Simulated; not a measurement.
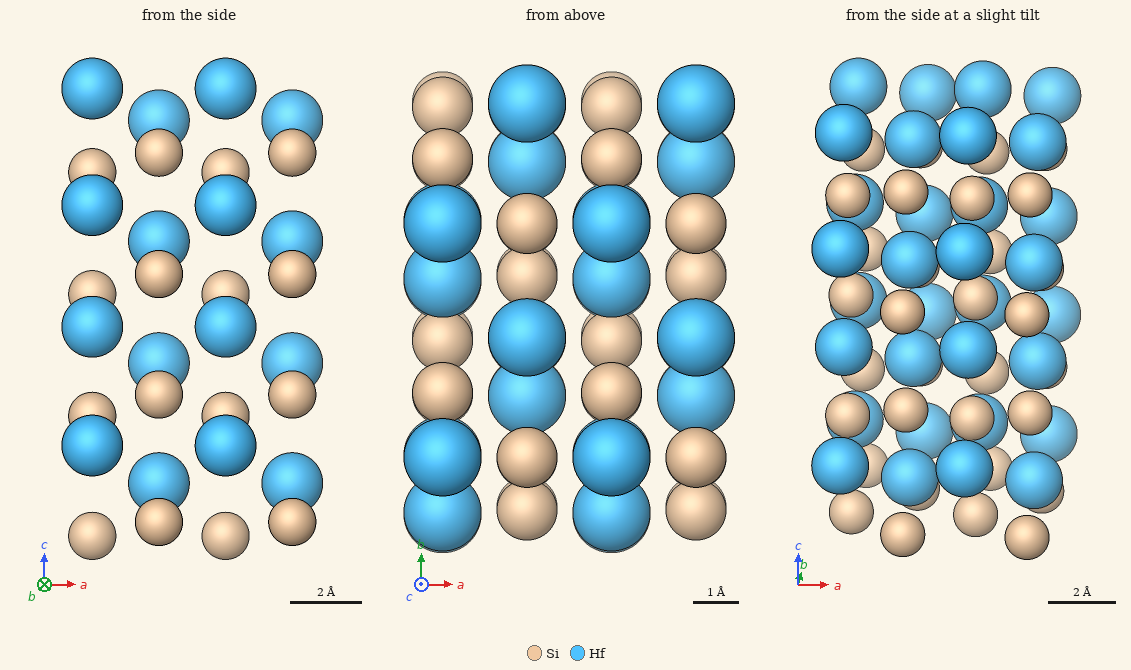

A spheres-only picture of a periodic slab, seen from the side, from above and from the side at a slight tilt. The surface normal points up in side views; the vacuum is left out. 2×2 cells are drawn in the plane, with atoms at the edges repeated.

The cell holds 8 Hf, 8 Si. The slab was cut from bulk HfSi (Pnma).

**How far apart are the outermost atoms along the normal?**

About 13 Å from the lowest to the highest atom.

**Which surface of the bulk crystal is this?**

(1 0 0).

The calculation used DFT r2SCAN, scalar-relativistic, plane waves, PAW, with plane-wave cutoff 500 eV, k-point mesh 9×7×1, Gaussian smearing of 0.1 eV, no spin polarisation.

**What is the work function on either side?**

3.67 eV at the top and 5.00 eV at the bottom.

The structure comes from a structure based on an entry of the Crystallography Open Database, from which, or from its relaxed cell, a slab was cut. The atoms were relaxed in a fixed cell with the program, DFT r2SCAN, scalar-relativistic, plane waves, PAW.

Timing: the r2SCAN relaxation behind this (16 atoms in its input) needed 26 min on 2 threads of AMD EPYC 7R43 (Zen 3), with a peak memory of 3.6 GiB. The host was shared with other jobs. The program was a development build.
